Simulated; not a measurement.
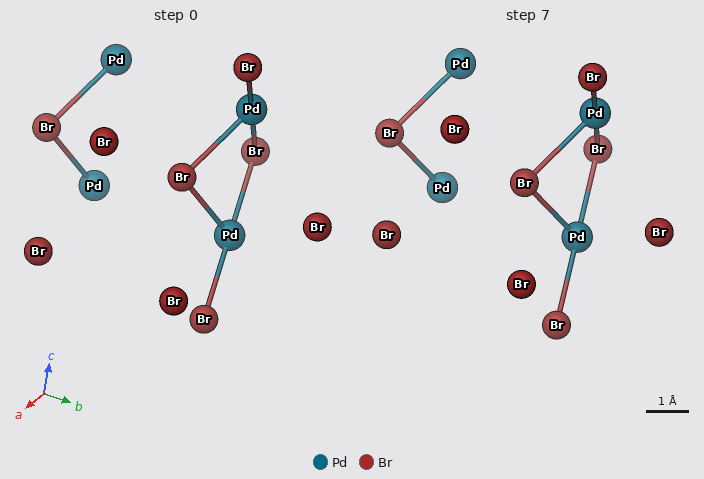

The structure of a crystal of PdBr2 (set up in C2/c) before (left) and after (right) a relaxation, at one scale.

Style: ball-and-stick. Shown: the atoms within 4.2 Å of the atom that moves most (axes of the conventional cell (2 times the calculation's cell)), from a free direction. Lengths and directions refer to the drawn axes.

Level of theory: DFT PBE+D3(BJ), scalar-relativistic, plane waves, PAW. Set-up: plane-wave cutoff 420 eV; k-point mesh 10 × 10 × 6; occupations gaussian; smearing width 0.02 eV; no spin polarisation; cell and atoms relaxed; force threshold 0.005 eV/Å; at most 80 steps.

Question: What changed between the two?

Answer: After 6 accepted moves (7 points after the start) the energy has fallen by 16.6 meV per atom. The largest force component goes from 0.28 to 0.0018 eV/Å. The pressure goes from 0.20 to 0.00 GPa. At 1 point the geometry stayed and the basis and grid were re-selected for the new cell (energy shift of 0.1 meV per atom at most each time). The largest moves relative to the cell, 0.22 Å, are those of Br atoms. Pd stays in place. The drawn cell changes as follows: a 13.177 → 12.693 Å (−3.7 %), b 3.960 → 3.944 Å (−0.4 %), c 6.590 → 6.570 Å (−0.3 %), β 107.1° → 101.5°; the volume changes by −2.0 %. Among the contacts that change: Br–Pd 2.439 → 2.453 Å, Br–Pd 2.468 → 2.455 Å. The space group stays C2/c (No. 15).

Run time: the PBE+D3(BJ) cell relaxation behind this (6 atoms in its input) took 8.7 min of wall time on one thread of Arm Neoverse V1. Command: `dft run input.yaml --threads 1 --pin off --max-ram 2560MiB --backend cpu --events-out ev --progress --plain --runs-dir out`. The host was shared, so the time is rough. The program was a development build.
